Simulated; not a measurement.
System: TaAl₃, space group I4/mmm (No. 139).

Input file:
```
crystal:
  lattice:
    - [-1.9274825106, 1.9274825106, 4.2822512332]
    - [1.9274825106, -1.9274825106, 4.2822512332]
    - [1.9274825106, 1.9274825106, -4.2822512332]
  atoms:
    - { symbol: Ta, position: [0.5, 0.5, 0.0] }
    - { symbol: Al, position: [0.0, 0.0, 0.0] }
    - { symbol: Al, position: [0.75, 0.25, 0.5] }
    - { symbol: Al, position: [0.25, 0.75, 0.5] }
basis:
  ecutwfc: 420
kpoints:
  mp_grid: { grid: [16, 16, 16] }
hamiltonian:
  xc: pbesol
scf:
  occupations: { method: fermi_dirac, width: 0.15 }
output:
  eigenvalues: true
phonons:
  method: dfpt
  eigenvectors: true
```

Command:
```bash
dft run input.yaml --threads 1 --pin off --max-ram 3072MiB --backend cpu --events-out ev --progress --plain --runs-dir out
```

Method: harmonic phonon frequencies at the zone centre with atoms at rest in the given cell, without the long-range term of polar modes, the three translations left out, imaginary frequencies are negative; plane waves with PAW datasets, Γ-centred k mesh. Level: PBEsol, no spin polarisation.

```
                            setting            value
                        wave cutoff           420 eV
                             k mesh         16×16×16
                        occupations      Fermi–Dirac
                     smearing width          0.15 eV
volume relative to the relaxed cell             1.02
                      phonon method  linear response
```

What does the calculation give for the zone-centre optical phonon frequencies (the three acoustic modes are left out)?

No frequency is imaginary, so the structure is stable to these displacements (zone-boundary modes weren't tested here). The highest mode lies at 348.2 cm⁻¹. The optical modes lie at 158.8, 200.1 (×2), 277.0, 301.2, 323.7 (×2), 348.2 (×2) cm⁻¹.

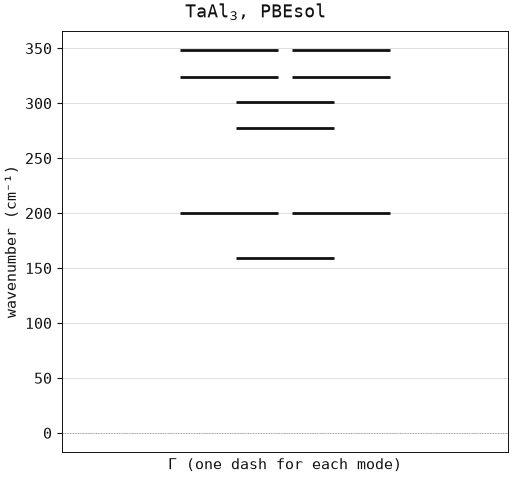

Caveats: metal sensitive to the k mesh.

A run of the PBEsol phonon calculation behind this took 7.1 min of wall time on one thread of Arm Neoverse V1, with a peak memory of 2.1 GiB. The host was shared, so the time is rough. The program was a development build.
